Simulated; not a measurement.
```xyz
8
Lattice="4.5186 0.0000 0.0000 0.0000 4.5186 0.0000 0.0000 0.0000 4.5186" Properties=species:S:1:pos:R:3 pbc="T T T"
Si    3.8246    3.8246    3.8246
Si    2.9533    0.6940    1.5653
Si    1.5653    2.9533    0.6940
Si    0.6940    1.5653    2.9533
Ni    0.6725    0.6725    0.6725
Ni    1.5868    3.8461    2.9319
Ni    2.9319    1.5868    3.8461
Ni    3.8461    2.9319    1.5868
```

Space group P2₁3; computed without spin polarisation.

Theory: DFT PBE, scalar-relativistic, plane waves, PAW.

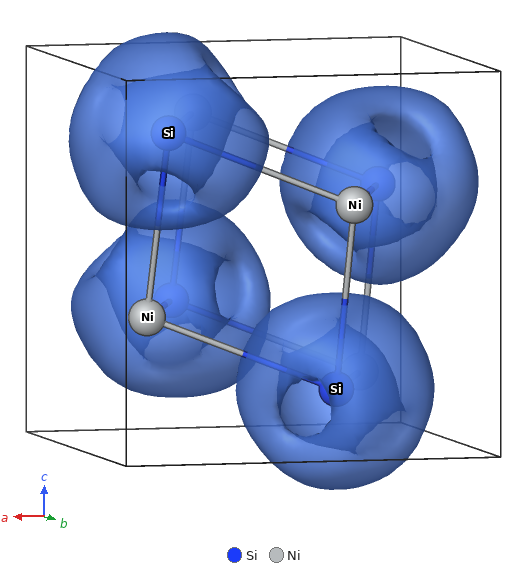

SiNi. Isosurface of the ELF at 0.55 (blue), seen at an oblique angle. Core shells and regions of very low density are left out. Sticks mark near contacts.

> Describe the localisation domains.

The ELF exceeds this value in four regions wrapped around Si (the valence shell of each), counted in one cell of 8 atoms. Regions shared between cells count once.

Values along some short contacts:
Si–Ni (2.37 Å): the ELF peaks at about 0.65 in the valence shell of Si, 0.9 Å from its nucleus, and is about 0.45 at the midpoint. Si–Ni (2.41 Å): the ELF peaks at about 0.70 in the valence shell of Si, 0.9 Å from its nucleus, and is about 0.45 at the midpoint.

> Metal or insulator at this level of theory?

It is metallic or semimetallic at this level of theory: no gap opens.

Time and hardware: the PBE cell relaxation behind this (8 atoms in its input) needed 56 s on 2 threads of Arm Neoverse V1, with a peak memory of 0.47 GiB. The command was `dft run input.yaml --threads 2 --pin off --max-ram 5120MiB --backend cpu --events-out ev --progress --plain --runs-dir out`. The host was shared with other jobs. The program was a development build.
